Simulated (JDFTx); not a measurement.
# MgB2 (P6/mmm) in JDFTx: reference runs

Aim: a first look at MgB2 with PBE, on the cell as given and on a disturbed one.

Program: JDFTx 1.7.0 (patched build). These are calculated values, not measurements. Logs are shortened: lines on timing, memory, paths and dates and some standing lists are left out, and cuts for length are marked. The log counts tension as positive stress, the text compression.

## (1) Starting point

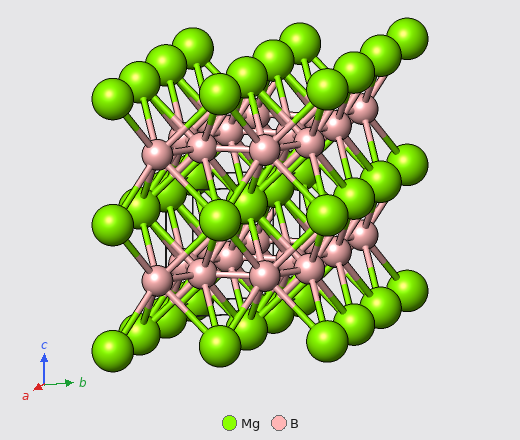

The structure, seen slightly off an axis (magnesium green, boron pink).

## (2) Single point, PBE

MgB2.in reads:

```
lattice \
    5.8298050945    -2.9149025472     0.0000000000 \
    0.0000000000     5.0487593110     0.0000000000 \
    0.0000000000     0.0000000000     6.6575051371
coords-type Lattice
ion Mg     0.0000000000     0.0000000000     0.0000000000 1
ion B      0.6666666667     0.3333333333     0.5000000000 1
ion B      0.3333333333     0.6666666667     0.5000000000 1

ion-species pseudo/Mg.upf
ion-species pseudo/B.upf
elec-cutoff 42 336
elec-ex-corr gga-PBE
kpoint-folding 10 10 8
elec-smearing Fermi 0.0018374661
elec-n-bands 14
electronic-SCF nIterations 100 energyDiffThreshold 1e-09
electronic-minimize nIterations 30 energyDiffThreshold 1e-7
converge-empty-states yes
forces-output-coords Cartesian

dump-name run.$VAR
dump End Ecomponents EigStats BandEigs Kpoints Forces Stress
```

Potentials or basis: PseudoDojo-SR-PBE-0.5-standard.

On the command line:

```
jdftx -c 1 -i MgB2.in -o MgB2.out
```

Standard output:

```text
*************** JDFTx 1.7.0 (patched build) ***************

Input parsed successfully to the following command list (including defaults):
[... the input with its defaults ...]

---------- Setting up symmetries ----------

Found 24 point-group symmetries of the bravais lattice
Found 24 space-group symmetries with basis
Applied RMS atom displacement 2.7482e-10 bohrs to make symmetries exact.

---------- Initializing the Grid ----------
R =
[      5.82981      -2.9149            0  ]
[            0      5.04876            0  ]
[            0            0      6.65751  ]
unit cell volume = 195.952
G =
[    1.07777    0.62225         -0  ]
[          0     1.2445          0  ]
[          0         -0   0.943775  ]
Minimum fftbox size, Smin = [  52  52  56  ]
Chosen fftbox size, S = [  54  54  56  ]

---------- Initializing tighter grid for wavefunction operations ----------
R =
[      5.82981      -2.9149            0  ]
[            0      5.04876            0  ]
[            0            0      6.65751  ]
unit cell volume = 195.952
G =
[    1.07777    0.62225         -0  ]
[          0     1.2445          0  ]
[          0         -0   0.943775  ]
Minimum fftbox size, Smin = [  36  36  40  ]
Chosen fftbox size, S = [  36  36  40  ]

---------- Exchange Correlation functional ----------
Initalized PBE GGA exchange.
Initalized PBE GGA correlation.

---------- Setting up pseudopotentials ----------
Width of ionic core gaussian charges (only for fluid interactions / plotting) set to 0

Reading pseudopotential file 'pseudo/Mg.upf':
  'Mg' pseudopotential, 'PBE' functional
  Generated using ONCVPSP code by D. R. Hamann
  10 valence electrons, 3 orbitals, 4 projectors, 1001 radial grid points, with lMax = 1
    2S    l: 0   occupation:  2.0   eigenvalue: -2.934267
    2P    l: 1   occupation:  6.0   eigenvalue: -1.713025
    3S    l: 0   occupation:  2.0   eigenvalue: -0.172924
  Core radius for overlap checks: 1.50 bohrs.

Reading pseudopotential file 'pseudo/B.upf':
  'B' pseudopotential, 'PBE' functional
  Generated using ONCVPSP code by D. R. Hamann
  3 valence electrons, 2 orbitals, 4 projectors, 1001 radial grid points, with lMax = 1
    2S    l: 0   occupation:  2.0   eigenvalue: -0.347027
    2P    l: 1   occupation:  1.0   eigenvalue: -0.132548
  Core radius for overlap checks: 1.18 bohrs.

Initialized 2 species with 3 total atoms.

Folded 1 k-points by 10x10x8 to 800 k-points.

---------- Setting up k-points, bands, fillings ----------
Reduced to 70 k-points under symmetry.
Computing the number of bands and number of electrons
Calculating initial fillings.
nElectrons:  16.000000   nBands: 14   nStates: 70

----- Setting up reduced wavefunction bases (one per k-point) -----
average nbasis = 2547.291 , ideal nbasis = 2547.523

---------- Setting up ewald sum ----------
Optimum gaussian width for ewald sums = 1.929478 bohr.
Real space sum over 1089 unit cells with max indices [  5  5  4  ]
Reciprocal space sum over 2535 terms with max indices [  6  6  7  ]

---------- Allocating electronic variables ----------
Initializing wave functions:  linear combination of atomic orbitals
Note: number of bands (14) exceeds available atomic orbitals (13)
Mg pseudo-atom occupations:   s ( 2 2 )  p ( 6 )
B pseudo-atom occupations:   s ( 2 )  p ( 1 )
	FillingsUpdate:  mu: +0.404968303  nElectrons: 16.000000
LCAOMinimize: Iter:   0  F: -64.9935064243817919  |grad|_K:  2.320e-03  alpha:  1.000e+00
	FillingsUpdate:  mu: +0.379020462  nElectrons: 16.000000
LCAOMinimize: Iter:   1  F: -65.0259917332070785  |grad|_K:  7.759e-05  alpha:  7.370e-01  linmin:  5.749e-02  cgtest: -5.627e-01
	FillingsUpdate:  mu: +0.379222133  nElectrons: 16.000000
[... 6 lines of inner loops ...]
LCAOMinimize: Encountered beta<0, resetting CG.
	FillingsUpdate:  mu: +0.379789033  nElectrons: 16.000000
LCAOMinimize: Iter:   5  F: -65.0260206377520404  |grad|_K:  6.634e-08  alpha:  7.270e-01  linmin: -1.699e-04  cgtest:  4.482e-03
LCAOMinimize: Converged (|Delta F|<1.000000e-06 for 2 iters).

-------- Electronic minimization -----------
Will mix electronic density at each iteration.
	FillingsUpdate:  mu: +0.379789033  nElectrons: 16.000000
	FillingsUpdate:  mu: +0.353758569  nElectrons: 16.000000
SCF: Cycle:  0   F: -65.085809621556777   dF: -5.979e-02   |Residual|: 8.520e-02   |deigs|: 1.125e-01
	FillingsUpdate:  mu: +0.345413151  nElectrons: 16.000000
SCF: Cycle:  1   F: -65.099836121258306   dF: -1.403e-02   |Residual|: 3.248e-02   |deigs|: 2.273e-02
	FillingsUpdate:  mu: +0.339187691  nElectrons: 16.000000
SCF: Cycle:  2   F: -65.101833326120214   dF: -1.997e-03   |Residual|: 1.197e-02   |deigs|: 1.002e-02
	FillingsUpdate:  mu: +0.339121008  nElectrons: 16.000000
SCF: Cycle:  3   F: -65.101839742552826   dF: -6.416e-06   |Residual|: 1.239e-03   |deigs|: 1.519e-03
	FillingsUpdate:  mu: +0.338914338  nElectrons: 16.000000
SCF: Cycle:  4   F: -65.101841982776250   dF: -2.240e-06   |Residual|: 4.953e-04   |deigs|: 3.234e-04
	FillingsUpdate:  mu: +0.338940784  nElectrons: 16.000000
SCF: Cycle:  5   F: -65.101842114955076   dF: -1.322e-07   |Residual|: 7.558e-05   |deigs|: 1.157e-04
	FillingsUpdate:  mu: +0.338942143  nElectrons: 16.000000
SCF: Cycle:  6   F: -65.101842145910524   dF: -3.096e-08   |Residual|: 3.891e-05   |deigs|: 7.354e-05
	FillingsUpdate:  mu: +0.338947291  nElectrons: 16.000000
SCF: Cycle:  7   F: -65.101842152108091   dF: -6.198e-09   |Residual|: 8.158e-06   |deigs|: 5.890e-05
	FillingsUpdate:  mu: +0.338946191  nElectrons: 16.000000
SCF: Cycle:  8   F: -65.101842153622968   dF: -1.515e-09   |Residual|: 5.698e-06   |deigs|: 8.570e-05
	FillingsUpdate:  mu: +0.338947314  nElectrons: 16.000000
SCF: Cycle:  9   F: -65.101842153977472   dF: -3.545e-10   |Residual|: 1.139e-06   |deigs|: 5.407e-05
	FillingsUpdate:  mu: +0.338947110  nElectrons: 16.000000
SCF: Cycle: 10   F: -65.101842154081197   dF: -1.037e-10   |Residual|: 4.367e-07   |deigs|: 3.734e-05
SCF: Converged (|Delta E|<1.000000e-09 for 2 iters).

Setting wave functions to eigenvectors of Hamiltonian
Converging empty states (this may take a while):
EmptyStates: None of the convergence criteria satisfied.
|deigs|: 1.034e-03

# Stress tensor in Cartesian coordinates [Eh/a0^3]:
[  3.26621e-05            0            0  ]
[            0  3.26621e-05            0  ]
[            0            0  2.70907e-05  ]

# Ionic positions in lattice coordinates:
ion Mg   0.000000000000000   0.000000000000000   0.000000000000000 1
ion B   0.666666666666667   0.333333333333333   0.500000000000000 1
ion B   0.333333333333333   0.666666666666667   0.500000000000000 1

# Forces in Cartesian coordinates:
force Mg  -0.000000000000000   0.000000000000000   0.000000000000000 1
force B   0.000000000000000   0.000000000000000   0.000000000000000 1
force B   0.000000000000000   0.000000000000000   0.000000000000000 1

# Energy components:
   Eewald =      -36.9279620084457250
       EH =       20.3475964021853386
     Eloc =      -58.3568138617417702
      Enl =      -18.0120376676713541
      Exc =      -10.4200226950094788
 Exc_core =        0.1900099684273371
       KE =       38.0776082526803705
-------------------------------------
     Etot =      -65.1016216095752895
       TS =        0.0002205445059072
-------------------------------------
        F =      -65.1018421540811971

IonicMinimize: Iter:   0  F: -65.101842154081197  |grad|_K:  8.477e-36
IonicMinimize: Converged (|grad|_K<1.000000e-04).

#--- Lowdin population analysis ---
# oxidation-state Mg +1.650
# oxidation-state B -0.782 -0.782

Dumping 'run.eigStats' ...
	eMin: -2.428268 at state 0 ( [ +0.000000 +0.000000 +0.000000 ] spin 0 )
	HOMO: +0.338011 at state 6 ( [ +0.000000 +0.100000 +0.125000 ] spin 0 )
	mu  : +0.338947
	LUMO: +0.339659 at state 55 ( [ +0.200000 +0.300000 +0.000000 ] spin 0 )
	eMax: +0.913291 at state 29 ( [ +0.000000 +0.500000 +0.500000 ] spin 0 )
	HOMO-LUMO gap: +0.001648
	Optical gap  : +0.013438 at state 9 ( [ +0.000000 +0.100000 +0.500000 ] spin 0 )
WARNING: the last solve of the electrons (or of bands or displaced states from it) ended unconverged.
Done!
```

It took 73 s on 1 thread of Arm Neoverse V2, shared host; peak memory 0.15 GiB.

Results:

```yaml
Free_energy: -1771.5114 eV
Pressure: -0.9 GPa
Band_gap_on_the_k_mesh: none (metal or under the smearing width)
Loewdin_charges: Mg +1.65; B -0.78 e
```

Stress tensor (GPa, compression positive):
```
-0.96  0.00  0.00
 0.00 -0.96  0.00
 0.00  0.00 -0.80
```

Caveat: the empty levels aren't tightly converged.

## (3) Single point, PBE (atoms moved at random, drawn with an rms of 0.05 Å)

MgB2.in: that of step 2 with these lines changed.

```diff
@@ -5,5 +5,5 @@
 coords-type Lattice
-ion Mg     0.0000000000     0.0000000000     0.0000000000 1
-ion B      0.6666666667     0.3333333333     0.5000000000 1
-ion B      0.3333333333     0.6666666667     0.5000000000 1
+ion Mg     0.0195880000    -0.0064130000    -0.0098050000 1
+ion B      0.6644080000     0.3216100000     0.4917100000 1
+ion B      0.3363740000     0.6663920000     0.5092550000 1
 
@@ -22,2 +22,2 @@
 dump-name run.$VAR
-dump End Ecomponents EigStats BandEigs Kpoints Forces Stress
+dump End Ecomponents EigStats BandEigs Kpoints Forces Stress ElecDensity Dtot KEdensity
```

Potentials or basis: PseudoDojo-SR-PBE-0.5-standard.

On the command line:

```
jdftx -c 1 -i MgB2.in -o MgB2.out
```

Run time: 7 min. Hardware: 1 thread of Arm Neoverse V2, shared host; peak memory 0.65 GiB.

The run converged. Its results:

```
Free energy            : -1771.4784 eV
Pressure               : -0.6 GPa
Largest force          : 0.741 eV/Å
Band gap on the k mesh : none (metal or under the smearing width)
Loewdin charges        : Mg +1.65; B -0.78 e
```

Forces in eV/Å, atoms in the order of the input:
```
Mg  -0.284  0.007  0.239
B    0.135  0.152  0.469
B    0.149 -0.159 -0.708
```

Stress tensor (GPa, compression positive):
```
-1.26 -0.01 -0.30
-0.01 -0.38  0.10
-0.30  0.10 -0.24
```

Levels at points of the mesh, in eV from the Fermi level:
```tsv
k point	band 4	band 5	band 6	band 7	band 8	band 9	band 10
(0.00, 0.00, 0.00)	-42.06	-12.46	-2.98	0.13	0.51	1.60	6.03
(0.00, 0.00, 0.50)	-42.06	-11.17	-7.47	0.49	0.89	6.37	6.87
(0.00, 0.50, 0.00)	-42.05	-8.53	-7.94	-2.15	0.28	2.81	3.91
(0.00, 0.50, 0.50)	-42.06	-7.56	-7.04	-3.54	-1.85	-1.44	5.70
(0.50, 0.00, 0.00)	-42.05	-8.59	-7.83	-2.25	0.12	3.06	3.85
(0.50, 0.00, 0.50)	-42.06	-7.62	-6.91	-3.63	-1.95	-1.29	5.64
(0.50, 0.50, 0.00)	-42.05	-8.59	-7.82	-2.25	0.12	3.08	3.85
(0.50, 0.50, 0.50)	-42.06	-7.62	-6.90	-3.64	-1.96	-1.29	5.64
```

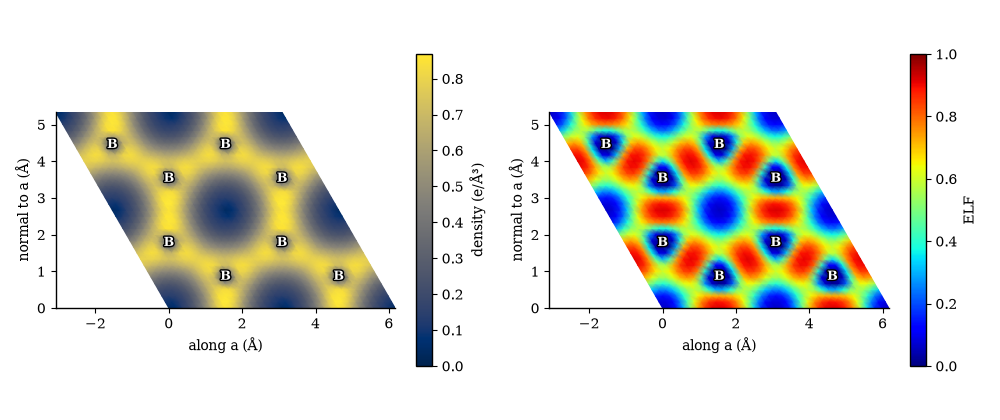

Density (left) and ELF (right) in the ab plane at z = 0.492 (fractional), which holds B. Only atoms in the plane are labelled. Both are smooth PAW fields of the valence electrons: close to the nuclei they are not physical.

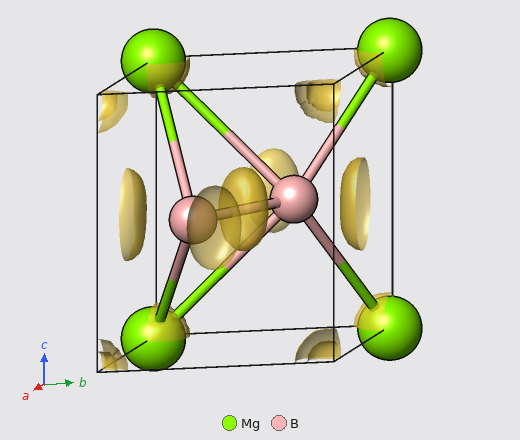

Surface of ELF = 0.85, just under the lower of the main maxima, in one cell; it is cut at the cell's faces.

ELF peaks at 0.92 on the B–B line, 0.9 Å from B.
